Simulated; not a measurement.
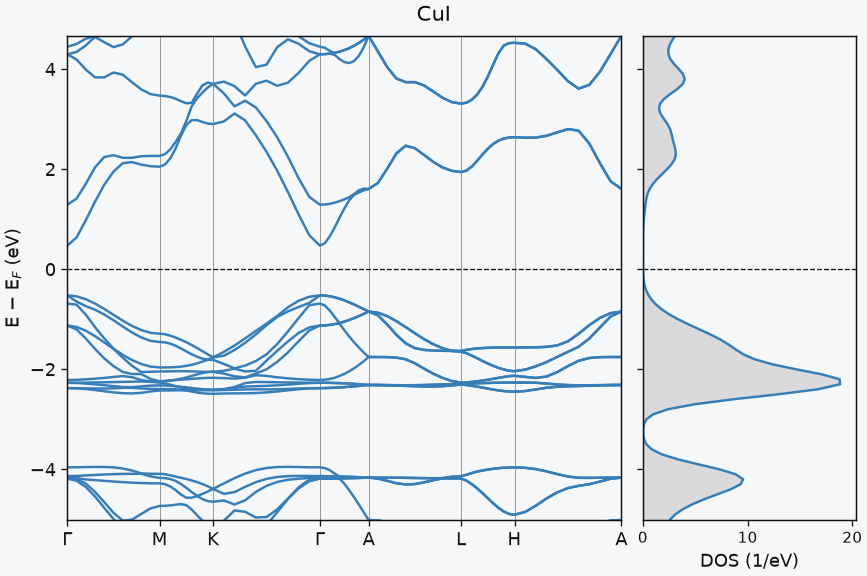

Band structure and density of states. Energies are counted from the Fermi level. The path runs straight from each named point to the next. The DOS curve is built from the levels of the k mesh with Gaussians 0.55 eV wide, which also blur the band edges; ripples of that width can come from the mesh.

Question: What lattice type does the k path imply?

Answer: A hexagonal (primitive) lattice: the path Γ–M–K–Γ–A–L–H–A runs through the special points of its Brillouin zone.

Input of the run:

```yaml
crystal:
  lattice:
    - [4.31, 0.0, 0.0]
    - [-2.155, 3.7325694903, 0.0]
    - [0.0, 0.0, 7.09]
  atoms:
    - { symbol: I, position: [0.6666666667, 0.3333333333, 0.885] }
    - { symbol: I, position: [0.3333333333, 0.6666666667, 0.385] }
    - { symbol: Cu, position: [0.6666666667, 0.3333333333, 0.5] }
    - { symbol: Cu, position: [0.3333333333, 0.6666666667, 0.0] }
kpoints:
  mp_grid: { grid: [7, 7, 4] }
  band_path:
    path:
      - [0.0, 0.0, 0.0]
      - [0.5, 0.0, 0.0]
      - [0.3333333333, 0.3333333333, 0.0]
      - [0.0, 0.0, 0.0]
      - [0.0, 0.0, 0.5]
      - [0.5, 0.0, 0.5]
      - [0.3333333333, 0.3333333333, 0.5]
      - [0.0, 0.0, 0.5]
    npoints: 10
scf:
  occupations: { method: fermi_dirac, width: 0.05 }
hamiltonian:
  xc: pbesol
  pseudopotentials: { kind: all_electron, lapw: { basis_error: 0.002 } }
output:
  forces: true
  stress: true
  eigenvalues: true
```

System: wurtzite CuI, space group P6_3mc, 4 atoms in the cell.

Method: PBEsol, all-electron LAPW, no spin polarisation, no spin-orbit coupling, 7×7×4 k mesh.

Question: What does the band structure say about the gap?

Answer: A semiconductor. The gap along this path is 0.99 eV and direct: both edges lie at Γ.

Spin-orbit coupling is left out, which matters for I. LDA, GGA and most meta-GGA functionals understate gaps. The cell is at −3 GPa in this functional. The usual form of CuI is zincblende.

Cost: the PBEsol band structure behind this (4 atoms in its input) took 41 s of wall time on 2 threads of AMD EPYC 7R13 (Zen 3), with a peak memory of 0.49 GiB. The command was `dft run input.yaml --threads 2 --pin off --max-ram 8192MiB --backend cpu --events-out ev --progress --plain --runs-dir out`. The host was shared with other jobs. The program was a development build.
